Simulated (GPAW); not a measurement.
# HgS (Fm-3m) in GPAW: reference runs

Aim: a first look at HgS with PBE, on the cell as given and on a disturbed one.

Everything below comes from runs of GPAW 26.7.0. Logs are shortened: lines on timing, memory, paths and dates and some standing lists are left out, and cuts for length are marked. The log counts tension as positive stress, the text compression.

## 1. Starting point

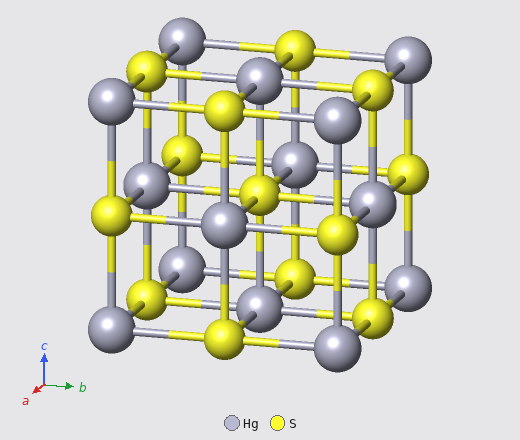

The structure, seen slightly off an axis (mercury light grey, sulfur yellow).

Measurements of this composition are mostly on another form, of space group No. 152.

## 2. Single point, PBE

run.py

```python
from ase import Atoms
from ase.dft.bandgap import bandgap
from ase.io import write
from ase.units import Bohr, GPa
from gpaw import GPAW, PW
from gpaw.elf import elf_from_dft_calculation

atoms = Atoms(['Hg', 'S'],
              cell=[[0.0, 2.790765, 2.790765],
                    [2.790765, 0.0, 2.790765],
                    [2.790765, 2.790765, 0.0]],
              scaled_positions=[[0.0, 0.0, 0.0],
                                [0.5, 0.5, 0.5]],
              pbc=True)

calc = GPAW(mode=PW(600),
            xc='PBE',
            kpts={'size': (8, 8, 8), 'gamma': True},
            occupations={'name': 'fermi-dirac', 'width': 0.05},
            nbands=18,
            convergence={'density': 1e-05, 'energy': 1e-05},
            maxiter=150,
            txt='gpaw.txt')
atoms.calc = calc
energy = atoms.get_potential_energy()
forces = atoms.get_forces()
stress = atoms.get_stress()
calc.write('gs.gpw')
write('result.traj', atoms)
print(f'Energy: {energy:.6f} eV')
print('Forces (eV/A):')
print(forces.round(4))
print('Stress (GPa):', (stress / GPa).round(3))
print('Fermi level:', round(calc.get_fermi_level(), 4), 'eV')
print(f'Gap: {bandgap(calc)[0]:.4f} eV, direct: {bandgap(calc, direct=True)[0]:.4f} eV')

# fields on the real-space grid
write('density.cube', atoms, data=calc.get_pseudo_density() * Bohr**3)
write('potential.cube', atoms, data=calc.get_electrostatic_potential())
write('elf.cube', atoms, data=elf_from_dft_calculation(calc).data)
```

Potentials or basis: GPAW PAW data sets (gpaw-data 1.2.1), pw.

Launch:

```sh
> OMP_NUM_THREADS=1 python run.py
```

gpaw.txt:

```text
__  _  _
 | _ |_)|_||  |
 |__||  | ||/\| - 26.7.0

Input parameters:
  mode=PW(ecut=600.0),
  convergence={'density': 1e-05, 'energy': 1e-05},
  kpts=MonkhorstPack(size=(8, 8, 8), gamma=True),
  maxiter=150,
  nbands=18,
  occupations=Occupations(name='fermi-dirac', width=0.05),
  xc=XC(name='PBE')

Diagonalizing LCAO Hamiltonian
Converting LCAO to pw mode

                S

       Hg

Atoms  # Å, Bohr magnetons
|   | symbol |        x |        y |        z |    initial magnetic moments |
|---|--------|----------|----------|----------|-----------------------------|
| 0 |     Hg | 0.000000 | 0.000000 | 0.000000 | ( 0.0000,  0.0000,  0.0000) |
| 1 |      S | 2.790765 | 2.790765 | 2.790765 | ( 0.0000,  0.0000,  0.0000) |

Unit cell  # Å
| periodic |        x |        y |        z |  lengths |    angles |
|----------|----------|----------|----------|----------|-----------|
|      yes | 0.000000 | 2.790765 | 2.790765 | 3.946738 | 60.000000 |
|      yes | 2.790765 | 0.000000 | 2.790765 | 3.946738 | 60.000000 |
|      yes | 2.790765 | 2.790765 | 0.000000 | 3.946738 | 60.000000 |

Number of symmetries: 48
Symmetry operations  # r_c * U_cc + t_c -> r_c
|    | kind |            matrix            |
|----|------|------------------------------|
|  0 |  σ   |  1, 0, 0,  1, 0,-1,  1,-1, 0 |
|  1 |  C2  |  1, 0, 0,  1,-1, 0,  1, 0,-1 |
|  2 |  E   |  1, 0, 0,  0, 1, 0,  0, 0, 1 |
|  3 |  σ   |  1, 0, 0,  0, 0, 1,  0, 1, 0 |
|  4 |  C4  |  1, 0,-1,  1, 0, 0,  1,-1, 0 |
|  5 |  S6  |  1, 0,-1,  1,-1, 0,  1, 0, 0 |
|  6 |  σ   |  1, 0,-1,  0, 1,-1,  0, 0,-1 |
|  7 |  C3  |  1, 0,-1,  0, 0,-1,  0, 1,-1 |
|  8 |  S6  |  1,-1, 0,  1, 0, 0,  1, 0,-1 |
|  9 |  C4  |  1,-1, 0,  1, 0,-1,  1, 0, 0 |
| 10 |  C3  |  1,-1, 0,  0,-1, 1,  0,-1, 0 |
| 11 |  σ   |  1,-1, 0,  0,-1, 0,  0,-1, 1 |
| 12 |  σ   |  0, 1, 0,  1, 0, 0,  0, 0, 1 |
| 13 |  C4  |  0, 1, 0,  0, 1,-1, -1, 1, 0 |
| 14 |  C3  |  0, 1, 0,  0, 0, 1,  1, 0, 0 |
| 15 |  S6  |  0, 1, 0, -1, 1, 0,  0, 1,-1 |
| 16 |  C2  |  0, 1,-1,  1, 0,-1,  0, 0,-1 |
| 17 |  σ   |  0, 1,-1,  0, 1, 0, -1, 1, 0 |
| 18 |  S4  |  0, 1,-1,  0, 0,-1,  1, 0,-1 |
| 19 |  C4  |  0, 1,-1, -1, 1, 0,  0, 1, 0 |
| 20 |  C3  |  0, 0, 1,  1, 0, 0,  0, 1, 0 |
| 21 |  σ   |  0, 0, 1,  0, 1, 0,  1, 0, 0 |
| 22 |  S6  |  0, 0, 1,  0,-1, 1, -1, 0, 1 |
| 23 |  C4  |  0, 0, 1, -1, 0, 1,  0,-1, 1 |
| 24 |  S4  |  0, 0,-1,  1, 0,-1,  0, 1,-1 |
| 25 |  C3  |  0, 0,-1,  0, 1,-1,  1, 0,-1 |
| 26 |  C2  |  0, 0,-1,  0,-1, 0, -1, 0, 0 |
| 27 |  S6  |  0, 0,-1, -1, 0, 0,  0,-1, 0 |
| 28 |  S4  |  0,-1, 1,  1,-1, 0,  0,-1, 0 |
| 29 |  C4  |  0,-1, 1,  0, 0, 1, -1, 0, 1 |
| 30 |  C2  |  0,-1, 1,  0,-1, 0,  1,-1, 0 |
| 31 |  σ   |  0,-1, 1, -1, 0, 1,  0, 0, 1 |
| 32 |  C3  |  0,-1, 0,  1,-1, 0,  0,-1, 1 |
| 33 |  S6  |  0,-1, 0,  0, 0,-1, -1, 0, 0 |
| 34 |  S4  |  0,-1, 0,  0,-1, 1,  1,-1, 0 |
| 35 |  C2  |  0,-1, 0, -1, 0, 0,  0, 0,-1 |
| 36 |  C2  | -1, 1, 0,  0, 1, 0,  0, 1,-1 |
| 37 |  S6  | -1, 1, 0,  0, 1,-1,  0, 1, 0 |
| 38 |  S4  | -1, 1, 0, -1, 0, 1, -1, 0, 0 |
| 39 |  C3  | -1, 1, 0, -1, 0, 0, -1, 0, 1 |
| 40 |  S6  | -1, 0, 1,  0, 0, 1,  0,-1, 1 |
| 41 |  C2  | -1, 0, 1,  0,-1, 1,  0, 0, 1 |
| 42 |  C3  | -1, 0, 1, -1, 1, 0, -1, 0, 0 |
| 43 |  S4  | -1, 0, 1, -1, 0, 0, -1, 1, 0 |
| 44 |  C2  | -1, 0, 0,  0, 0,-1,  0,-1, 0 |
| 45 |  i   | -1, 0, 0,  0,-1, 0,  0, 0,-1 |
| 46 |  σ   | -1, 0, 0, -1, 1, 0, -1, 0, 1 |
| 47 |  C2  | -1, 0, 0, -1, 0, 1, -1, 1, 0 |

BZ-sampling:
  Number of BZ points: 512
  Number of IBZ points: 29

  Monkhorst-Pack size: [8, 8, 8]
  Monkhorst-Pack shift: [0.0625, 0.0625, 0.0625]

K-points  # in reciprocal-cell coordinates
|     |                                coordinates |     weight |
|-----|--------------------------------------------|------------|
|   0 | (  0.00000000,   0.00000000,   0.00000000) | 0.00195312 |
|   1 | (  0.12500000,   0.12500000,   0.00000000) | 0.01171875 |
|   2 | (  0.12500000,   0.12500000,   0.12500000) | 0.01562500 |
|   3 | (  0.25000000,   0.12500000,   0.12500000) | 0.02343750 |
|   4 | (  0.25000000,   0.25000000,   0.00000000) | 0.01171875 |
|   5 | (  0.25000000,   0.25000000,   0.12500000) | 0.04687500 |
|   6 | (  0.25000000,   0.25000000,   0.25000000) | 0.01562500 |
|   7 | (  0.37500000,   0.25000000,  -0.37500000) | 0.04687500 |
|   8 | (  0.37500000,   0.25000000,   0.12500000) | 0.04687500 |
|   9 | (  0.37500000,   0.25000000,   0.25000000) | 0.04687500 |
| ... |                                            |            |
|  28 | (  0.50000000,   0.50000000,   0.50000000) | 0.00781250 |

Plane wave coefficients: 1475
Cutoff: 600.0 eV

Spin-components: 1 (collinear spins)
Bands:           18
Projectors:      11
Spin-degeneracy: 2
Datatype:        complex128

Parallelization:
  kpt:    1
  domain: 1
  band:   1

Density:
  Valence electrons: 24.0
  Components: 1
  Grid points: [24 24 24]
  Charge: 0.0  # |e|

Potential:
  Grid points: [24 24 24]

species:
  Hg:
    name:    Mercury
    Z:       80.0
    valence: 18
    core:    62
    charge:  0.0  # [|e|]
    compensation charges:
      type: gauss
      rc: 0.41  # [Å]
      lmax: 2
    cutoffs:
      filter: 2.17  # [Å]
      core: 2.06  # [Å]
    projectors
    | kind |    occ | energy [eV] | rcut [Å] |
    |------|--------|-------------|----------|
    |   6s |  2.000 |      -6.783 |    1.307 |
    |   5p |  6.000 |     -66.572 |    1.291 |
    |   6p |  0.000 |      -1.056 |    1.291 |
    |   5d | 10.000 |      -9.891 |    1.302 |
    |    s |        |      20.429 |    1.307 |
    |    d |        |      17.320 |    1.302 |

    Using partial waves for Hg as LCAO basis

  S:
    name:    Sulfur
    Z:       16.0
    valence: 6
    core:    10
    charge:  0.0  # [|e|]
    compensation charges:
      type: gauss
      rc: 0.24  # [Å]
      lmax: 2
    cutoffs:
      filter: 1.77  # [Å]
      core: 1.66  # [Å]
    projectors
    | kind |    occ | energy [eV] | rcut [Å] |
    |------|--------|-------------|----------|
    |   3s |  2.000 |     -17.254 |    0.974 |
    |   3p |  4.000 |      -7.008 |    0.979 |
    |    s |        |       9.957 |    0.974 |
    |    p |        |      20.203 |    0.979 |
    |    d |        |       0.000 |    0.900 |

    Using partial waves for S as LCAO basis

Reference energy: -544013.398625  # eV

eigensolver:
  PPCG
  Converge bands: occupied
  niter=2

density mixing:
  MSR1-Mixer
  Pratt-step length: 0.05
  Maximum mixing coefficient: 0.75
  Old densities: 10
  SVD Regularization: 0.005
  Good broyden scale: 1.0
  Trust region scale: 1.0
  Backstep threshold: 4.0
  History deletion threshold: 6.0
  Fourier metric: weight=20.0, sigma=0.015

occupation numbers:
  Fermi-Dirac:
    width: 0.0500  # eV

poisson solver:
  ecut: 4800.0  # eV

xc functional:
  name: PBE with 2 nearest neighbor stencil

convergence criteria:
- Maximum integral of absolute [dens]ity change: 1e-05 electrons / valence electron
- Maximum [total energy] change in last 3 cyles: 1e-05 eV / valence electron
- Maximum integral of absolute [eigenst]ate change: 4e-08 eV^2 / valence electron
maximum number of iterations: 150

SCF iterations
|iter     | |      energy | eigst |  dens |
|---------|-|-------------|-------|-------|
|iter:   1| |   -5.346298 | -0.18 |       |
|iter:   2| |   -5.245539 | -2.13 | -1.27 |
|iter:   3| |   -4.998600 | -1.80 | -1.32 |
|iter:   4| |   -5.016109 | -2.61 | -1.83 |
|iter:   5| |   -5.022645 | -3.10 | -2.21 |
|iter:   6| |   -5.023115 | -4.50 | -3.16 |
|iter:   7| |   -5.023194 | -5.02 | -3.71 |
|iter:   8| |   -5.023194c| -7.00 | -4.48 |
|iter:   9| |   -5.023194c| -7.82c| -5.03c|

Converged in 9 steps
Energy contributions relative to reference atoms: (reference = -544013.398625)

Energy contributions:
  Kinetic:          27.063252
  Coulomb:         -22.219979
  Zero:             -2.105817
  External:          0.000000
  Xc:               -7.756170
  Entropy:          -0.008961
  Spinorbit:         0.000000
  ----------------------------
  Free energy:      -5.027675
  Extrapolated:     -5.023194

dipole moment: (-19.089447, -19.089447, -19.089447)  # |e|*Ang

Fermi level: 5.722
Eigenvalues  # (at kpt = [0.000, 0.000, 0.000])
| band index |      eig [eV] | occ [0-2] |
|------------|---------------|-----------|
|          0 |       -56.934 |     2.000 |
|        ... |               |           |
|          5 |        -0.564 |     2.000 |
|          6 |        -0.564 |     2.000 |
|          7 |        -0.559 |     2.000 |
|          8 |        -0.559 |     2.000 |
|          9 |         4.494 |     2.000 |
|         10 |         4.494 |     2.000 |
|         11 |         4.494 |     2.000 |
|         12 |         4.960 |     2.000 |
|         13 |        15.255 |     0.000 |
|         14 |        15.255 |     0.000 |
|         15 |        15.255 |     0.000 |
|         16 |        16.690 |     0.000 |
|         17 |        16.690 |     0.000 |

No gap
No difference between direct/indirect transitions

Forces  # eV/Ang
|       x |        y |        z |
|---------|----------|----------|
| 0.00000 | -0.00000 | -0.00000 |  # Hg   0
| 0.00000 | -0.00000 | -0.00000 |  # S    1

Stress tensor  # eV/Ang^3
|        x |        y |        z |
|----------|----------|----------|
| 0.001523 | 0.000000 | 0.000000 |
| 0.000000 | 0.001523 | 0.000000 |
| 0.000000 | 0.000000 | 0.001523 |

# Writing to gs.gpw (mode='')
```

Run time: 18 s. Hardware: 1 thread of Arm Neoverse V1, shared host; peak memory 0.16 GiB.

Results:

- Free energy: -5.0277 eV
- Pressure: -0.2 GPa
- Band gap on the k mesh: none (metal or under the smearing width)

Levels at points of the mesh, in eV from the Fermi level:
```
           k point  band 9  band 10  band 11  band 12  band 13  band 14
(0.00, 0.00, 0.00)   -6.28    -1.23    -1.23    -1.23    -0.76     9.53
(0.50, 0.50, 0.00)   -5.28    -4.31    -2.44    -2.44    -1.47     6.69
(0.50, 0.50, 0.50)   -5.97    -4.84     0.11     0.11     3.18     4.87
```

The maps below are laid out on the conventional cell.

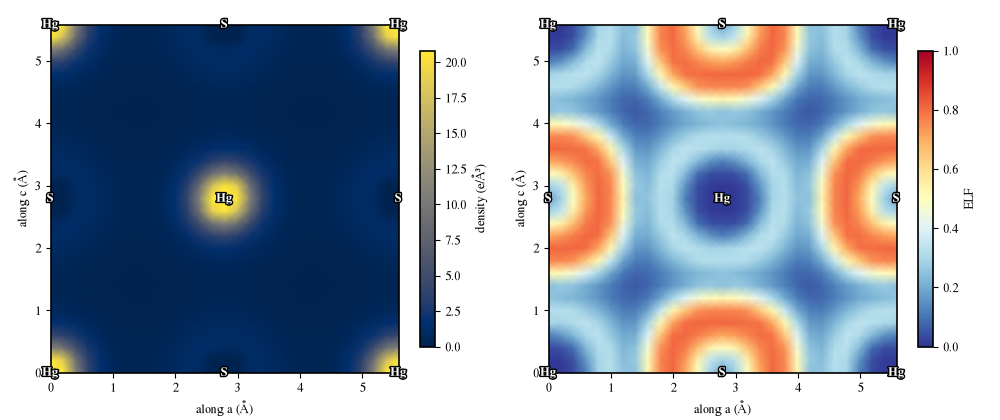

Density (left) and ELF (right) in the ac plane at y = 0.000 (fractional), which holds Hg and S. Only atoms in the plane are labelled; the density scale stops at 20.82 e/Å³. Both are smooth PAW fields of the valence electrons: close to the nuclei they are not physical.

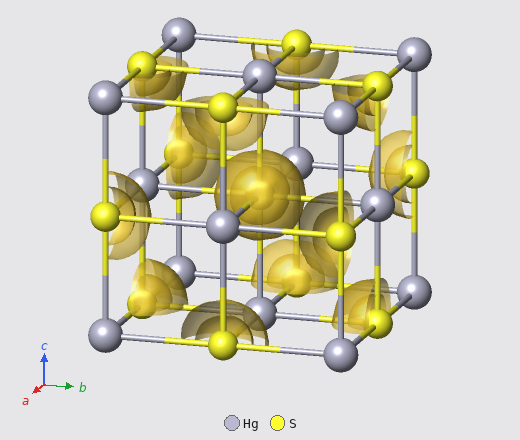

Surface of ELF = 0.76, just under the lower of the main maxima, in one cell; it is cut at the cell's faces.

Maxima of ELF: 0.82 in the shell around S, 0.8 Å from S.

Spin-orbit coupling is left out, which matters for the levels of Hg.

## 3. Single point, PBE (atoms moved at random, drawn with an rms of 0.05 Å)

run.py

```python
from ase.dft.bandgap import bandgap
from ase.io import read, write
from ase.units import GPa
from gpaw import GPAW, PW

atoms = read('HgS.xyz')

calc = GPAW(mode=PW(600),
            xc='PBE',
            kpts={'size': (8, 8, 8), 'gamma': True},
            occupations={'name': 'fermi-dirac', 'width': 0.05},
            nbands=18,
            convergence={'density': 1e-05, 'energy': 1e-05},
            maxiter=150,
            txt='gpaw.txt')
atoms.calc = calc
energy = atoms.get_potential_energy()
forces = atoms.get_forces()
stress = atoms.get_stress()
calc.write('gs.gpw')
write('result.traj', atoms)
print(f'Energy: {energy:.6f} eV')
print('Forces (eV/A):')
print(forces.round(4))
print('Stress (GPa):', (stress / GPa).round(3))
print('Fermi level:', round(calc.get_fermi_level(), 4), 'eV')
print(f'Gap: {bandgap(calc)[0]:.4f} eV, direct: {bandgap(calc, direct=True)[0]:.4f} eV')
```

HgS.xyz

```xyz
2
Lattice="0.0000000000 2.7907650000 2.7907650000 2.7907650000 0.0000000000 2.7907650000 2.7907650000 2.7907650000 0.0000000000" Properties=species:S:1:pos:R:3 pbc="T T T"
Hg     0.0177436839     -0.0342119881     -0.0201353695
S      2.7819489734      2.8128622773      2.7833499374
```

Potentials or basis: GPAW PAW data sets (gpaw-data 1.2.1), pw.

Launch:

```sh
> OMP_NUM_THREADS=1 python run.py
```

It took 2.2 min on 1 thread of Arm Neoverse V1, shared host; peak memory 0.33 GiB.

Results (log left out):

```
Free energy            : -5.0244 eV
Pressure               : -0.1 GPa
Largest force          : 0.104 eV/Å
Band gap on the k mesh : none (metal or under the smearing width)
```

Forces in eV/Å, atoms in the order of the input:
```
Hg  -0.042  0.093  0.020
S    0.042 -0.093 -0.020
```

Stress tensor (GPa, compression positive):
```
-0.19  0.02  0.00
 0.02 -0.02 -0.01
 0.00 -0.01 -0.23
```

Levels at points of the mesh, in eV from the Fermi level:
```
           k point  band 8  band 9  band 10  band 11  band 12  band 13  band 14
(0.00, 0.00, 0.00)   -6.28   -6.28    -1.22    -1.22    -1.21    -0.75     9.48
(0.00, 0.00, 0.50)   -5.97   -5.97    -4.84     0.10     0.10     3.19     4.87
(0.00, 0.50, 0.00)   -5.97   -5.97    -4.84     0.10     0.11     3.18     4.88
(0.00, 0.50, 0.50)   -5.86   -5.28    -4.31    -2.44    -2.43    -1.44     6.67
(0.50, 0.00, 0.00)   -5.97   -5.97    -4.83     0.11     0.11     3.18     4.88
(0.50, 0.00, 0.50)   -5.86   -5.28    -4.32    -2.44    -2.44    -1.44     6.69
(0.50, 0.50, 0.00)   -5.86   -5.28    -4.31    -2.44    -2.43    -1.44     6.67
(0.50, 0.50, 0.50)   -5.97   -5.97    -4.84     0.10     0.11     3.19     4.87
```

Spin-orbit coupling is left out, which matters for the levels of Hg.
